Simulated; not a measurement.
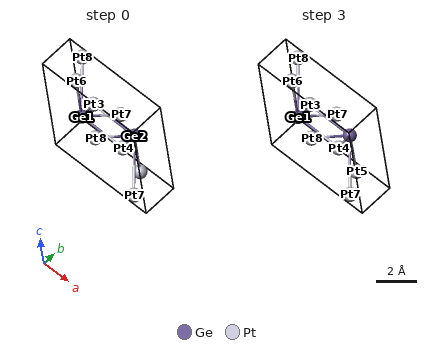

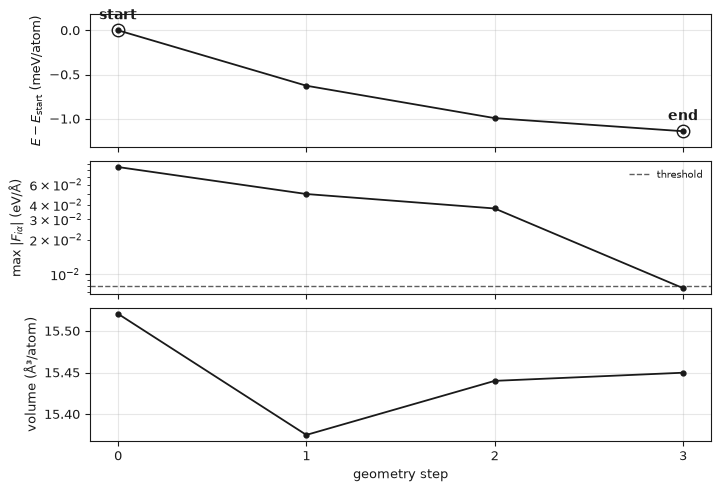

First and last geometry of a relaxation of a crystal of GePt3 (set up in P-1), with the history of the run. The picture is a ball-and-stick view of the cell of the calculation, seen slightly off an axis.

Case: uniaxial strain along a of +2.0 %; b, c and atoms relaxed.

Method: DFT r2SCAN, scalar-relativistic, plane waves, PAW.

The input:
```yaml
crystal:
  lattice:
    - [4.0423149063, -4.0250091909, 0.0708037868]
    - [3.9436788238, 3.9259186265, 0.0690761114]
    - [-3.912589481, 0.0476977324, 3.8429974105]
  atoms:
    - { symbol: Ge, position: [0.27729871, 0.27729871, 0.4976894073] }
    - { symbol: Ge, position: [0.72270129, 0.72270129, 0.5023105927] }
    - { symbol: Pt, position: [0.267594146, 0.732405854, 0.5] }
    - { symbol: Pt, position: [0.732405854, 0.267594146, 0.5] }
    - { symbol: Pt, position: [0.7211428647, 0.7211428647, 0.05664832] }
    - { symbol: Pt, position: [0.2788571353, 0.2788571353, 0.94335168] }
    - { symbol: Pt, position: [0.8052474233, 0.1947525767, 0.0] }
    - { symbol: Pt, position: [0.1947525767, 0.8052474233, 0.0] }
basis:
  ecutwfc: 500
kpoints:
  mp_grid: { grid: [8, 8, 10] }
hamiltonian:
  xc: r2scan
scf:
  occupations: { method: gaussian, width: 0.1 }
output:
  forces: true
  stress: true
  eigenvalues: true
relax:
  adjacent_minimum: "off"
  f_tol: 0.008
  max_steps: 40
  cell: { stress_tol: 0.015, fix: [a, angles] }
```

Command:
```bash
dft run input.yaml --threads 2 --pin off --max-ram 5120MiB --backend cpu --events-out ev --progress --plain --runs-dir out
```

> What do the curves and the structures tell?

The run was cut off at its time limit before it had confirmed the relaxation, so the last structure need not be the relaxed one. The largest moves relative to the cell, 0.031 Å, are those of Ge1 and Ge2. Ge1 goes roughly along +a. By element the largest moves are Ge 0.031 Å, Pt 0.028 Å. The volume changes by −0.5 %, with a unchanged at 5.705 Å, b 5.565 → 5.561 Å (−0.1 %), c 5.484 → 5.464 Å (−0.4 %). Near-neighbour distances that change, for instance: Ge1–Pt4 3.116 → 3.160 Å, Ge1–Pt4 (another image) 2.590 → 2.547 Å, Ge1–Pt6 3.049 → 3.031 Å, Ge1–Pt7 3.123 → 3.110 Å. The space group stays P-1 (No. 2). After 3 geometry steps the energy has fallen by 1.1 meV per atom. Largest force component: 0.086 eV/Å at the start, 0.0076 eV/Å at the end. Pressure: −1.92 GPa at the start and −0.86 GPa at the end. Cost: 9.9 min on 2 threads of Oxide Virtual Turin-like Processor (Zen 5) (shared host), peak memory 2.8 GiB.

```
step  E − E(0), meV/atom  largest force component, eV/Å  pressure, GPa  volume, Å³/atom
   0                0.00                         0.0855          -1.92           15.521
   1               -0.63                         0.0499           0.15           15.375
   2               -0.99                         0.0374          -0.74           15.440
   3               -1.14                         0.0076          -0.86           15.450
```
